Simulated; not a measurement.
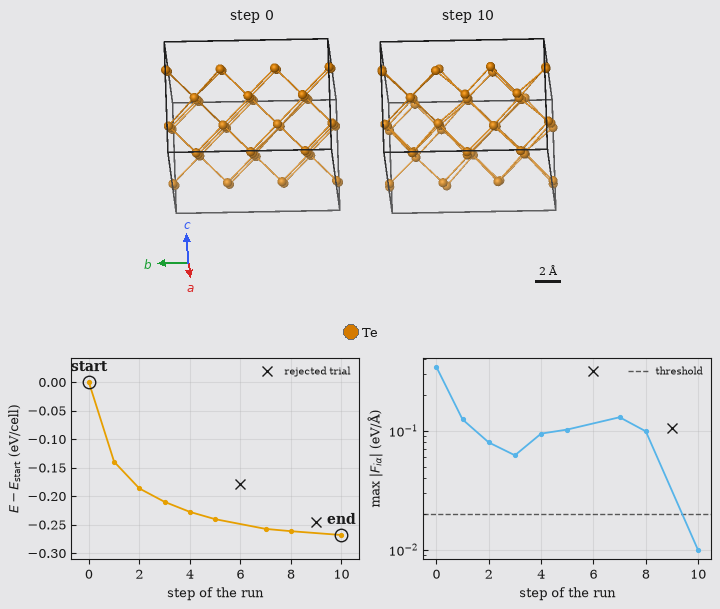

First and last geometry of a relaxation of a defect cell of composition Te (started half-way along a vacancy jump, in the symmetry of that start), with the history of the run. A ball-and-stick model of the conventional cell (2 times the calculation's cell), seen from a free direction. Lengths and directions refer to the drawn axes.

Computed with an electronic-structure code, DFT PBE, scalar-relativistic, plane waves, PAW. Set-up: plane-wave cutoff 420 eV; k-point mesh 4 × 4 × 4; occupations gaussian; smearing width 0.1 eV; no spin polarisation; atoms relaxed in a fixed cell; force threshold 0.02 eV/Å; at most 60 steps.

Did the run converge, and what did it change?

It converged. After 8 accepted moves (10 points after the start) the energy has fallen by 0.268 eV per cell of the calculation. Largest force component: 0.34 eV/Å at the start, 0.0099 eV/Å at the end. The line search rejected the trial steps at points 6, 9 of the run, counted from 0. The largest moves, 0.27 Å, are those of Te atoms. The cell stays as it was. Near-neighbour distances that change, for instance: Te–Te 3.202 → 2.880 Å, Te–Te 3.202 → 3.478 Å, Te–Te 3.202 → 3.018 Å, Te–Te 3.202 → 3.381 Å. Among the angles between lasting bonds that change: Te–Te–Te 180.0° → 170.2°, Te–Te–Te 180.0° → 170.9°, Te–Te–Te 89.9° → 98.3°. The run took 16 min on 4 threads of Arm Neoverse V1, on a shared host, peak memory 4 GiB.
